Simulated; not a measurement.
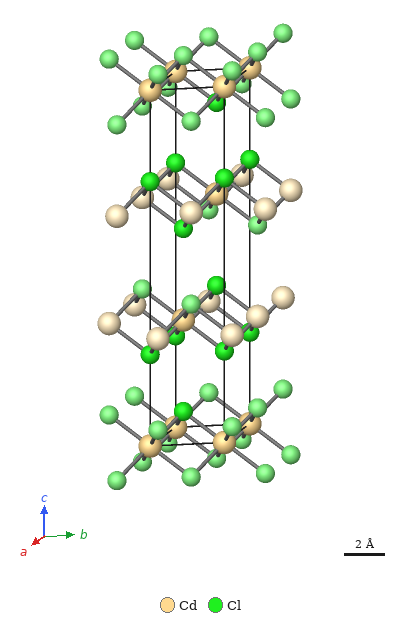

The structure as given in the input (ball-and-stick view of the cell 3 times as large as that of the calculation, set on its symmetry axes, seen slightly off an axis; neighbours outside the cell are drawn fainter). An atom can appear more than once, as a periodic image. Near neighbours in the periodic cell (some may lie outside the picture): Cd has 6 Cl at 2.63 Å; Cl has 3 Cd at 2.63 Å.

## CdCl₂: single-point calculation

CdCl₂ (R-3m, 3 atoms in the cell), set up with DFT, PBEsol, paw_fr, spin-orbit coupling, Ueff = 30 eV on Cd f.

The structure derives from an entry of the Crystallography Open Database.

### Input file
```yaml
crystal:
  lattice:
    - [1.91005109732, 1.1027685152, 6.22866125219]
    - [-1.91005109732, 1.1027685152, 6.22866125219]
    - [0.0, -2.20553703041, 6.22866125219]
  atoms:
    - { symbol: Cd, position: [0.0, 0.0, 0.0] }
    - { symbol: Cl, position: [0.257000089399, 0.257000089399, 0.257000089399] }
    - { symbol: Cl, position: [0.742999910601, 0.742999910601, 0.742999910601] }
kpoints:
  mp_grid: { grid: [8, 8, 8] }
scf:
  occupations: { method: fixed }
  max_iter: 50
hamiltonian:
  xc: pbesol
  pseudopotentials: { kind: paw_fr }
  hubbard: { sites: [{ species: Cd, l: f, u_eff: 30.0 }] }
magnetization:
  noncollinear: true
  spin_orbit: true
output:
  forces: true
  stress: true
  eigenvalues: true
  eigenstates:
    nscf_kmesh: { grid: [8, 8, 8] }
    de_dk: true
    e_range: [-9, 13.61709455384]
checkpoint:
  write: ck
  write_wavefunctions: false
```

Machine: 2 threads of Intel Xeon (Granite Rapids), 32 GiB of memory available, shared host.

Launch command:
```bash
dft run input.yaml --threads 2 --pin off --max-ram 6144MiB --backend cpu --events-out ev --progress --plain --runs-dir out
```

### The program's output
```
Error: inconsistent input (hamiltonian.hubbard.sites[].l, hamiltonian.hubbard.sites[].shell): the file of Cd doesn't list 4f, and it can't be added: PBE doesn't bind the shell 4f of the free atom, whose level lies at +1.10 eV. Type an atom or ion with it (hamiltonian.pseudopotentials.projection_atoms), take another file or name another shell
```

### What the run reported

| quantity | value |
| --- | --- |
| outcome | refused by the program |
| space group (tolerance 0.01 Å) | R-3m (166) |

The input was spoiled on purpose: a U on a shell that isn't there (`hamiltonian.hubbard`). The program refused the input: “inconsistent input (hamiltonian.hubbard.sites[].l, hamiltonian.hubbard.sites[].shell): the file of Cd doesn't list 4f, and it can't be added: PBE doesn't bind the shell 4f of the free atom, whose level lies at +1.10 eV …”

Run time: the run behind this (3 atoms in its input) lasted 0.2 s of wall time on 2 threads of Intel Xeon 6975P-C (Granite Rapids). The machine was shared with other jobs. The program was a development build.
